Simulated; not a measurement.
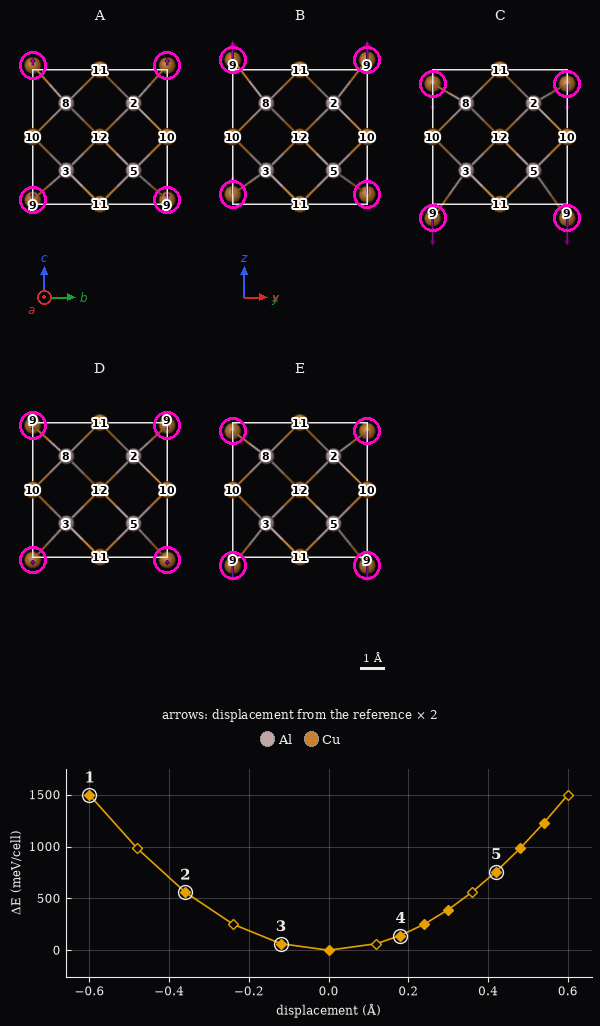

Energy scan for solid Al$_{2}$Cu (Fm-3m), in which a Cu atom (one in each cell of 12 atoms) is moved along Cartesian [0 0 1], all else fixed. The frames are shuffled; the numbered points of the plot belong to them. Hollow markers are points alike by symmetry, not computed again. Style: ball-and-stick. Shown: the cell of the calculation, reduced to other axes, along the a axis. The ringed atoms are those of the scanned coordinate. Purple arrows: displacements from the reference. Lengths and directions refer to the drawn axes.

Level of theory: DFT PBEsol, scalar-relativistic, plane waves, PAW. (plane-wave cutoff 420 eV; k-point mesh 8 × 8 × 8; occupations gaussian; smearing width 0.15 eV; no spin polarisation). Energies (free energies at the smearing named) are counted from the relaxed crystal.

**Match the frames to the points.**

Point 1 is frame C (the displacement −0.60 Å, 1498 meV/cell); 2 is frame E (the displacement −0.36 Å, 561 meV/cell); 3 is frame D (the displacement −0.12 Å, 63 meV/cell); 4 is frame A (the displacement 0.18 Å, 142 meV/cell); 5 is frame B (the displacement 0.42 Å, 758 meV/cell). The lowest computed point lies at the displacement 0.00 Å (0 meV/cell). The end points stand at 1498 meV/cell (−0.60 Å) and 1498 meV/cell (0.60 Å). The curvature at zero is about 8.7 eV/Å². The well is symmetric. At the highest point the shortest interatomic distance is 2.19 Å, against 2.48 Å in the reference. The distortion takes the space group from Fm-3m to P4mm.

Timing: 10 of the runs behind this (PBEsol single point; inputs of 12 atoms) took 15 to 28 s of wall time each (median 23 s), on one thread of AMD EPYC 9R45 (Zen 5). Launch command: `dft run input.yaml --threads 1 --pin off --max-ram 2560MiB --backend cpu --events-out ev --progress --plain --runs-dir out`. The hosts were shared, so the times are rough. The program was a development build.
